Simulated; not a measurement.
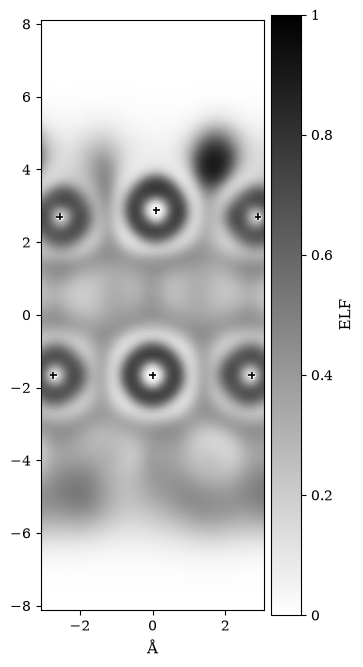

The electron localisation function on a plane through atoms (crosses mark nuclei in the plane).

Method: DFT PBEsol, scalar-relativistic, plane waves, PAW.

Candidates:
A. In₂GaAs₃, a = 4.20 Å, b = 4.20 Å, c = 17.92 Å, α = 90.00°, β = 90.00°, γ = 90.00°. Space group I-4m2; a cell that goes back to a database of computed crystals (as listed there, or changed since), not necessarily the ambient phase.
B. Sn, a = 6.27 Å, b = 6.27 Å, c = 6.27 Å, α = 90.00°, β = 90.00°, γ = 90.00°. Space group Fd-3m; changed on purpose from its base cell (volume × 0.88); computed pressure about 7 GPa in this cell.
C. Ta₄HRu₄ (slab), a = 3.02 Å, b = 4.54 Å, c = 25.77 Å, α = 90.00°, β = 90.00°, γ = 90.00°. Relaxed with some atoms or directions held in place (force components of up to 1.4 eV/Å remain); computed without spin polarisation.

### Which candidate gave the map?

Candidate C: Ta₄HRu₄ on the (110) plane of the calculation cell, a cut from vacuum to vacuum, which holds Ta and Ru.

Time and hardware: 3 timed runs behind this (inputs of 2 to 9 atoms) needed 3.8 s to 8 min of wall time each, on 1 to 2 threads of Intel Xeon Platinum 8488C (Sapphire Rapids). The hosts were shared, so the times are rough. The program was a development build.
